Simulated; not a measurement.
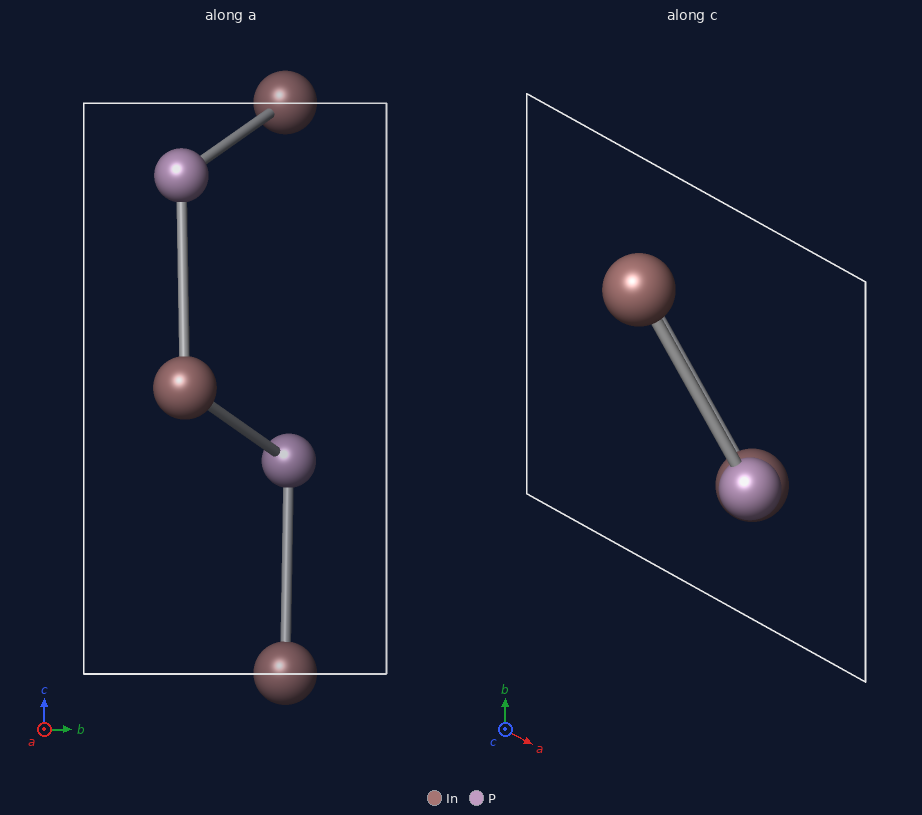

View along the a axis and along the c axis, drawn as a ball-and-stick model. Thin lines show the unit cell, with boundary atoms drawn in all their periodic places.

InP, a = 4.08 Å, b = 4.21 Å, c = 6.94 Å, α = 90.00°, β = 90.00°, γ = 119.07°.

Run with DFT PBE, scalar-relativistic, plane waves, PAW and these settings: E_cut = 420 eV, 12×12×6 k-mesh, Gaussian smearing of 0.02 eV, no spin polarisation.

**Metal or not?**

A semiconductor at this level, with a gap of 0.40 eV.

**Would the cell expand or shrink if it could?**

The computed pressure is 0.9 GPa (compressed: it would expand). The stress isn't hydrostatic: its largest component is 2.7 GPa in size.

The structure comes from a structure listed in the Materials Project. Later steps of the study changed the cell or its atoms. The program was used for an electronic-structure calculation on it.

The run behind this (4 atoms in its input, 3 SCF iterations) took 80 s (wall time) on one thread of AMD EPYC 7R43 (Zen 3), with a peak memory of 0.82 GiB. The host was shared, so the time is rough. The program was a development build.
